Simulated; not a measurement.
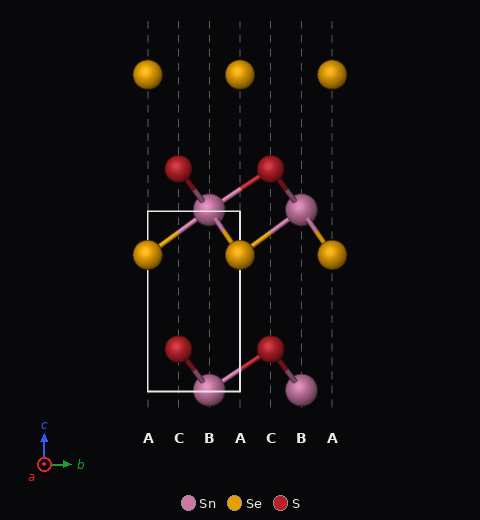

Projection along an edge of the hexagonal mesh, stacking direction c upwards. The dashed lines mark the three columns A (0, 0), B (1/3, 2/3) and C (2/3, 1/3). The sequence starts with the first layer at or above the cell's origin.

SnSeS. Coordinates: the input geometry of an electronic-structure calculation (not necessarily at equilibrium).

Question: Give the sequence of layers in one repeat, with element and column.

Answer: Sn(B) – S(C) – Se(A) (three layers in 6.36 Å).

Question: How are the S and Se layers alone stacked?

Answer: S and Se layers alone: CA, the hexagonal close-packed type.

Question: Which positions between or in the S and Se layers do the other atoms fill?

Answer: Sn: one octahedral site (per hexagonal cell). One of the two gaps between S and Se layers is empty, 3.33 Å wide.

Question: What short polytype symbol fits?

Answer: Polytype symbol 1T, the symbol of a layered MX2 polytype (number of slabs in the repeat and lattice).

The PBEsol single point behind this (3 atoms in its input) took 12 s of wall time on one thread (processor not recorded). The program was a development build.
